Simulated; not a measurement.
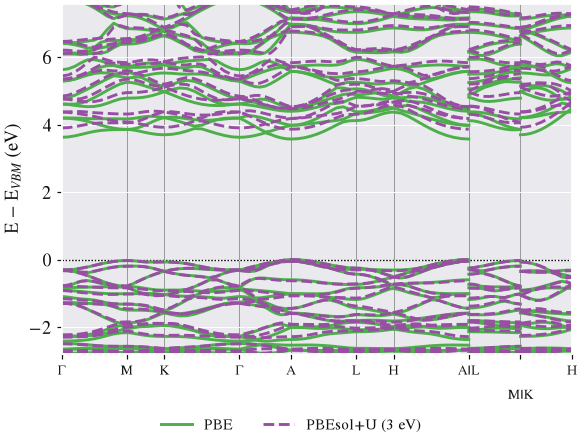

Band structures of TiO2, space group P3_121, 9 atoms in the cell (a = 5.582 Å, c = 6.082 Å (hexagonal axes)), by two methods on the same cell. Each is counted from its own valence-band top.

How do the methods compare?

Answer. PBE gives a gap of 3.57 eV along the path and PBEsol+U (3 eV) gives a gap of 3.86 eV along the path. Over the top 3 filled bands the two differ by 0.01 eV on average.

Settings. PBE: built-in PAW, no spin polarisation, no spin-orbit coupling, 6×6×5 k mesh, 420 eV cutoff, Fermi-Dirac smearing of 0.05 eV. PBEsol+U (3 eV): Ti d U = 3 eV, built-in PAW, no spin polarisation, no spin-orbit coupling, 6×6×5 k mesh, 420 eV cutoff, Fermi-Dirac smearing of 0.05 eV.

Bands are joined in order of energy. The usual form of TiO2 is rutile or anatase. LDA, GGA and most meta-GGA functionals understate gaps. PBEsol+U (3 eV): the PAW data sets were made with another functional.

Wall time of the runs with 9 atoms in the input: PBEsol+U band structure, 28 s on 4 threads of Arm Neoverse V2; PBE band structure, 50 s on 4 threads of Arm Neoverse N1. Each time covers all that its run computed. The hosts were shared with other jobs. The program was a development build.
